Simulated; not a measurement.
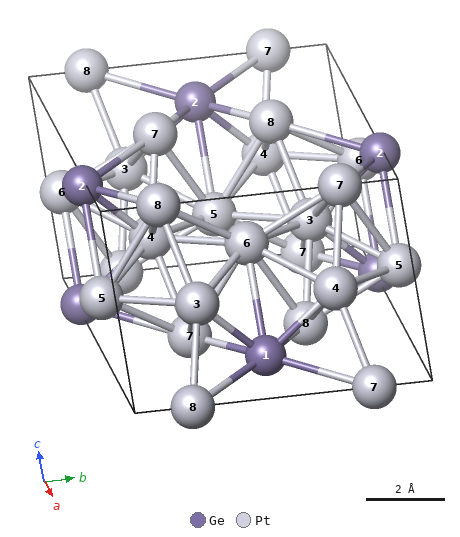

This is a crystal of GePt3 (set up in C2/m). The picture is a ball-and-stick view of the conventional cell (2 times the calculation's cell), seen from a free direction. Lengths and directions refer to the drawn axes.

All numbers below come from DFT r2SCAN, scalar-relativistic, plane waves, PAW. Set-up: plane-wave cutoff 500 eV; k-point mesh 8 × 8 × 10; occupations gaussian; smearing width 0.1 eV; no spin polarisation.

The variant: Every germanium atom is replaced by gallium, which gives GaPt$_{3}$. Cell and atoms are relaxed again (to zero pressure within 0.1 GPa, forces under 0.01 eV/Å).

Input file:
```yaml
crystal:
  lattice:
    - [3.9057002474, -3.9007489177, -0.0040640513]
    - [3.9057002474, 3.9007489177, -0.0040640513]
    - [-3.9007772004, 0.0, 3.9347348415]
  atoms:
    - { symbol: Ga, position: [0.2508494513, 0.2508494513, 0.5003905367] }
    - { symbol: Ga, position: [0.7491505487, 0.7491505487, 0.4996094633] }
    - { symbol: Pt, position: [0.2504680575, 0.7495319425, 0.5] }
    - { symbol: Pt, position: [0.7495319425, 0.2504680575, 0.5] }
    - { symbol: Pt, position: [0.7118575265, 0.7118575265, 0.0014527172] }
    - { symbol: Pt, position: [0.2881424735, 0.2881424735, 0.9985472828] }
    - { symbol: Pt, position: [0.789015533, 0.210984467, 0.0] }
    - { symbol: Pt, position: [0.210984467, 0.789015533, 0.0] }
basis:
  ecutwfc: 500
kpoints:
  mp_grid: { grid: [8, 8, 10] }
hamiltonian:
  xc: r2scan
scf:
  occupations: { method: gaussian, width: 0.1 }
output:
  forces: true
  stress: true
  eigenvalues: true
relax:
  adjacent_minimum: "off"
  f_tol: 0.01
  max_steps: 60
  cell: { stress_tol: 0.1 }
```

Command:
```bash
dft run input.yaml --threads 2 --pin off --max-ram 5120MiB --backend cpu --events-out ev --progress --plain --runs-dir out
```

What is the effect?

The volume per atom goes from 15.37 to 14.97 Å³. Both are metals. The drawn cell changes as follows: a 7.867 → 7.931 Å (+0.8 %), b 7.892 → 7.771 Å (−1.5 %), c 5.478 → 5.552 Å (+1.4 %), β 133.7° → 135.6°; the volume changes by −2.6 %. The space group (tolerance 0.01 Å) goes from C2/m (No. 12) to I4/mcm (No. 140).

The changed structure in the same view:

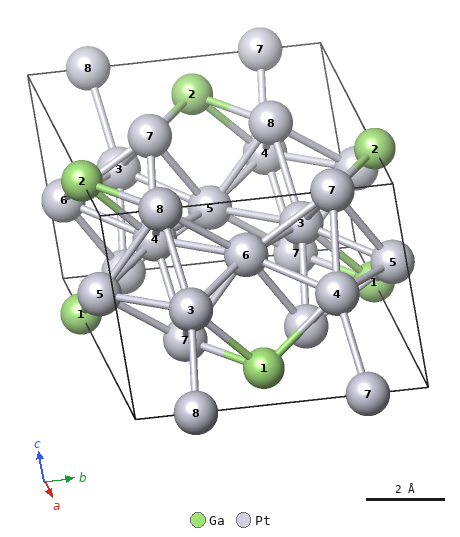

Time and hardware: one of the runs behind this, the r2SCAN cell relaxation (8 atoms in its input), took 3.6 min of wall time on 2 threads of AMD EPYC 9R45 (Zen 5), with a peak memory of 1.9 GiB. The host was shared, and the program was a development build.
